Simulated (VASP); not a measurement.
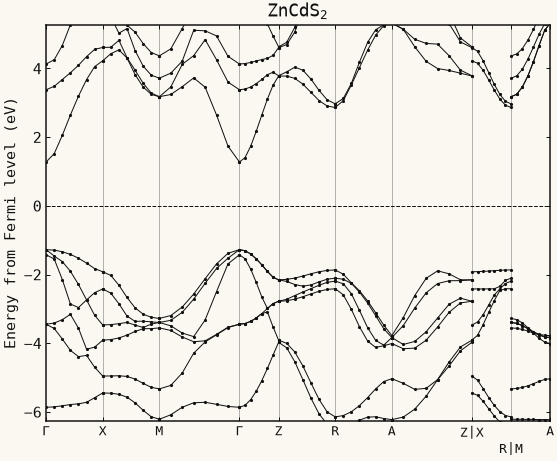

Band structure. Energies are counted from the Fermi level, put mid-gap where there is a gap.

The material is ZnCdS₂, space group P-4m2, 4 atoms in the cell; a = 3.954 Å, c = 5.719 Å (tetragonal axes).

VASP 6.6.1; PBE-EpsX, a hybrid whose share of exact exchange is set to 1/ε∞, VASP PAW PBE potentials, release 64 (Cd, Zn, S), no spin polarisation, no spin-orbit coupling, 4×4×4 k mesh, 520 eV cutoff.

Question: Read off the fundamental gap and say whether it is direct.

Answer: A semiconductor. The gap along this path is 2.55 eV and direct: both edges lie at Γ.

Question: How many bands meet at the valence-band top?

Answer: Two bands meet at the valence-band top at Γ: it is doubly degenerate (spin aside). The next level lies only 0.15 eV lower.

The PAW data sets were made with another functional. The k mesh is thin for exact exchange. The cell comes from a database of computed structures, and whether it is the stable form of this composition wasn't checked. The cell was derived from a database entry in an earlier step, so it needn't be the measured one.

The PBE-EpsX band structure behind this (4 atoms in its input) took 75 min (wall time) on one MPI rank of Intel Xeon Platinum 8488C (Sapphire Rapids). Command: `mpirun -np 1 vasp_std > vasp.out`. The host was shared with other jobs, which can slow a run.
